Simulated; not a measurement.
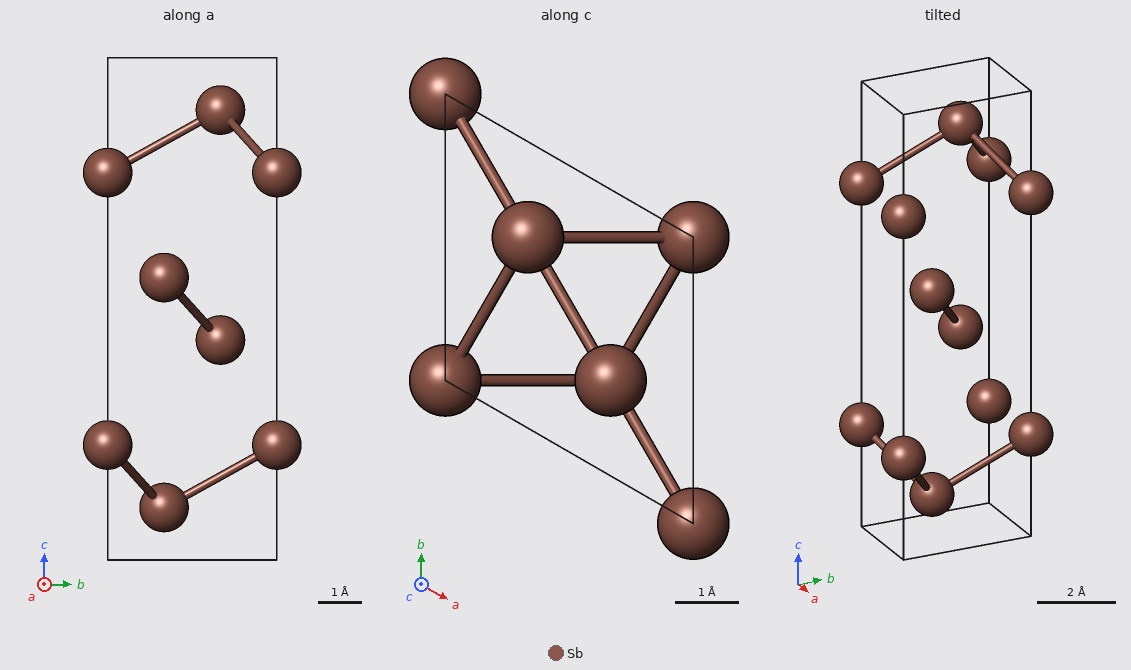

The figure gives a ball-and-stick picture of the atoms, viewed along the a axis, along the c axis and slightly off an axis. Thin lines show the conventional unit cell, with boundary atoms drawn in all their periodic places.

Sticks join Sb–Sb up to 3.39 Å (cut-off distances).

How many atoms does the cell contain?

6 (antimony), counting shared atoms by their share.

State the lattice type.

Rhombohedral (trigonal R) lattice; the crystal system is trigonal.

What space-group symmetry does the structure have?

R-3m (No. 166), with Sb on 6c.

Give the prototype.

Α-arsenic (A7) type.

Which atoms are bonded to Sb?

Three Sb in a trigonal pyramidal arrangement at about 3.0 Å.

What kind of network do the bonds form?

The contacts within bonding distance build Sb layers parallel to (001).

The starting point was a measured structure from the Crystallography Open Database, with elements exchanged, so it need not be a known form of the compound. The cell was then strained or its atoms displaced on purpose. It was set up as input for a calculation with the program.

Cost: the PBE single point behind this (2 atoms in its input) was stopped at its time limit after 33 s of wall time on one thread (processor not recorded). Command: `dft run input.yaml --threads 1 --pin off --max-ram 1331MiB --backend cpu --events-out ev --progress --plain --runs-dir out`. The program was a development build.
